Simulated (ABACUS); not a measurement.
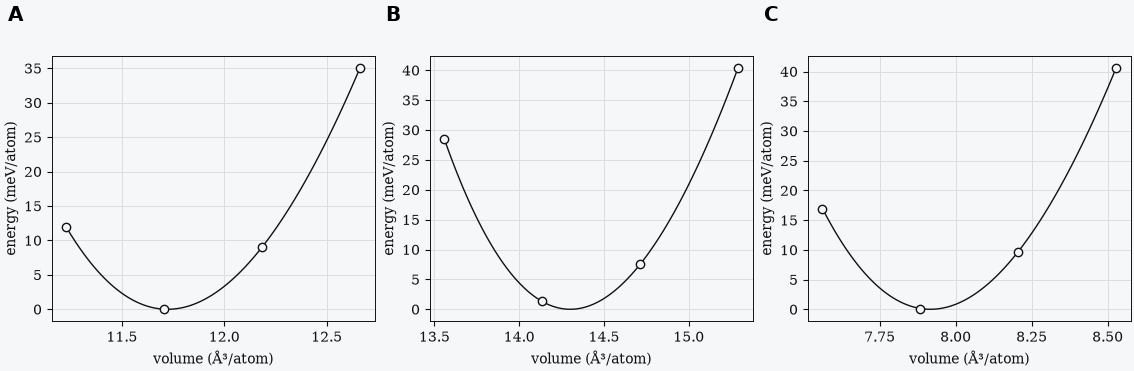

Each panel shows the energy against volume for one of these solids: Al₂O₃, P-3m1 (No. 164); P₂Ru, Pnnm (No. 58); SiO₂, P4_2/mnm (No. 136).

Calculation (ABACUS 3.10.1): DFT in plane waves or numerical atomic orbitals with pseudopotentials, no spin polarisation; energies at scaled volumes of the given cell, shape and fractions fixed, counted from the fit's minimum, third-order Birch-Murnaghan fit. Level: PBEsol.

> Which panel belongs to which solid?

A is Al₂O₃ (energy from 0.01 meV/atom to 35.00 meV/atom, V0 11.72 Å³/atom, B0 170 GPa); B is P₂Ru (energy from 1.30 meV/atom to 40.35 meV/atom, V0 14.3 Å³/atom, B0 214 GPa); C is SiO₂ (energy from 0.14 meV/atom to 40.57 meV/atom, V0 7.917 Å³/atom, B0 314 GPa).

For Al₂O₃, limits of the calculation: the atomic fractions, and in a volume scan the shape, are frozen while scaling, which makes layered, chain and framework solids too stiff.

For P₂Ru, limits of the calculation: the atomic fractions, and in a volume scan the shape, are frozen while scaling, which makes layered, chain and framework solids too stiff.

For SiO₂, limits of the calculation: the atomic fractions, and in a volume scan the shape, are frozen while scaling, which makes layered, chain and framework solids too stiff.

Cost: 13 of the runs behind this (PBEsol equation of state; inputs of 5 to 6 atoms) took 21 s to 2.8 min of wall time each (median 29 s), on 4 MPI ranks of various AMD EPYC and Intel Xeon processors. The hosts were shared with other jobs, which can slow a run.
